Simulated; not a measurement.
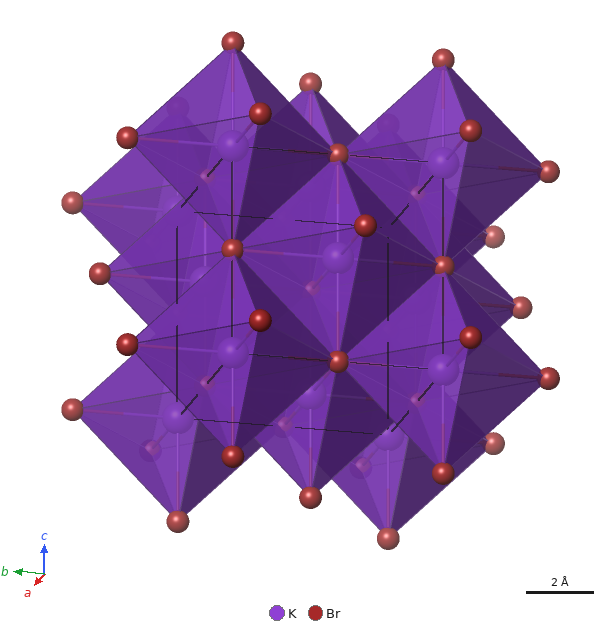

Polyhedral drawing of the structure, looking from a general direction. The edges of the conventional unit cell are marked. Some neighbours outside the box are added.

KBr, space group Fm-3m (No. 225), a = 6.54 Å, b = 6.54 Å, c = 6.54 Å, α = 90.00°, β = 90.00°, γ = 90.00°.

Computational set-up: DFT, r2SCAN+rVV10, plane waves, PAW, an energy cutoff of 500 eV, k-points about 0.21 Å⁻¹ apart, Fermi-Dirac smearing of 0.03 eV, no spin polarisation.

### What is the band gap, if any?

An insulator at this level, with a gap of 5.05 eV, direct.

### What is the computed pressure?

The computed pressure is 0.0 GPa, close to zero.

Source of the structure: a structure listed in the Materials Project. Earlier steps of the study may have refined or changed the cell and positions. The program was used for an electronic-structure calculation on it.

The r2SCAN+rVV10 single point behind this (2 atoms in its input) took 3.6 s of wall time on 2 threads of AMD EPYC 7R13 (Zen 3), with a peak memory of 0.75 GiB. The host was shared, so the time is rough. The program was a development build.
